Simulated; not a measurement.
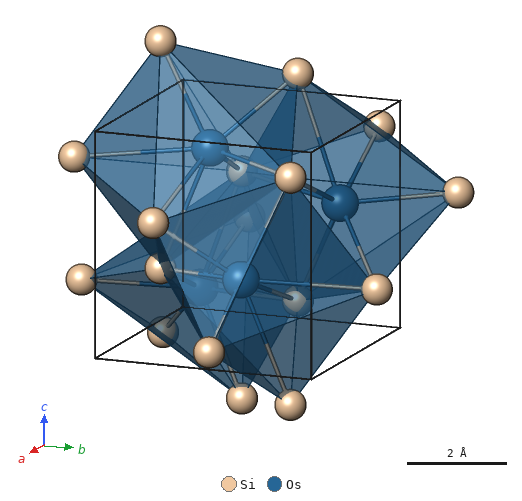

We look at a polyhedral model of the crystal slightly off an axis. The parallelepiped is the conventional unit cell. Some atoms of the next cells are drawn as well.

SiOs, space group P2_13 (No. 198), a = 4.758 Å, b = 4.758 Å, c = 4.758 Å, α = 90.00°, β = 90.00°, γ = 90.00°. It goes back to a structure listed in the Materials Project. Earlier steps of the study, as a rule a relaxation of our own, may have changed the cell and positions, so they can lie some per cent off the listed ones. A calculation with the program used it as input.

This one geometry was computed with an electronic-structure code (DFT, plane waves, PAW) at five levels of theory: PBE with spin-orbit coupling, PBE0, HSE06, PBE and r2SCAN. It was relaxed beforehand with r2SCAN.

Q: Which level gives the highest pressure at this volume, and what does that say about its equilibrium volume?

A: Highest: PBE with spin-orbit coupling (5.3 GPa) and PBE (5.4 GPa), which points to the largest equilibrium volume. Lowest, with the smallest volume: PBE0 (-3.3 GPa) and HSE06 (-3.3 GPa). Levels within 0.5 GPa of each other can't be told apart.

Q: How does the band gap change with the level of theory?

A: PBE with spin-orbit coupling: a gap of 0.23 eV, indirect; PBE: a gap of 0.52 eV, indirect; r2SCAN: a gap of 0.62 eV, indirect; HSE06: a gap of 1.15 eV, indirect; PBE0: a gap of 1.83 eV, indirect.

Q: Collect the results in a table.

A:
| level | cutoff (eV) | k-mesh of the run's cell | gap (eV) | pressure (GPa) |
| --- | --- | --- | --- | --- |
| PBE with spin-orbit coupling | 420 | 6×6×6 | 0.23 | 5.3 |
| PBE0 | 420 | 4×4×4 | 1.83 | -3.3 |
| HSE06 | 420 | 4×4×4 | 1.15 | -3.3 |
| PBE | 420 | 6×6×6 | 0.52 | 5.4 |
| r2SCAN | 500 | 6×6×6 | 0.62 | 0.0 |

Gaps are taken on the k-mesh, the band path or extra points of each run.

Timing: 5 timed runs behind this (inputs of 8 atoms) took 8.4 to 99 s of wall time each (median 30 s), on 4 threads of Arm Neoverse V1. Of these: PBE band structure, 8.4 s; r2SCAN single point, 8.5 s; HSE06 single point, 94 s; PBE0 single point, 99 s. Launch command: `dft run input.yaml --threads 4 --pin off --max-ram 5529MiB --backend cpu --events-out ev --progress --plain --runs-dir out`. The times give a sense of scale, and aren't a controlled comparison. The hosts were shared, and the program was a development build.
